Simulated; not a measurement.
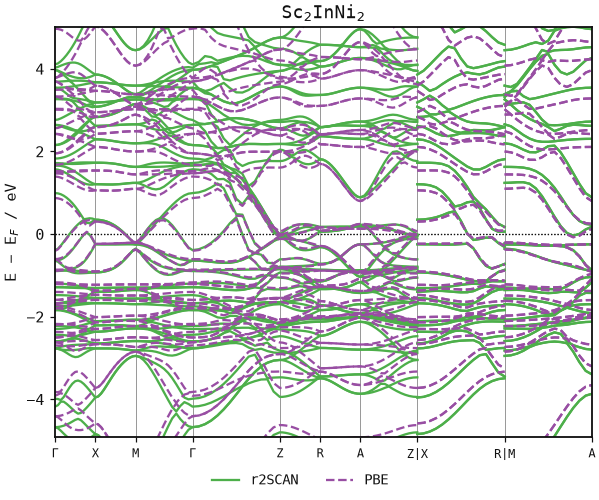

Band structures of Sc$_{2}$InNi$_{2}$, space group P4/mbm (No. 127), 10 atoms in the cell, by two methods on the same cell. Each is counted from its own Fermi level.

**What changes from one method to the other?**

Both give a metal. The 15 bands that come within 1 eV of the Fermi level differ by 0.06 eV on average and by 0.22 eV at most (between M and Γ).

Settings. r2SCAN: DFT r2SCAN, scalar-relativistic, plane waves, PAW, no spin polarisation, 6×6×12 k mesh, 500 eV cutoff. PBE: DFT PBE, scalar-relativistic, plane waves, PAW, no spin polarisation, 6×6×12 k mesh, 420 eV cutoff, Gaussian smearing of 0.1 eV.

The run has no spin polarisation, so a magnetic state may lie lower.

Of two timed runs behind this (inputs of 10 atoms), the shorter needed 73 s of wall time and the longer 2.3 min, on 4 threads of AMD EPYC 7R43 (Zen 3). The hosts were shared with other jobs. The program was a development build.
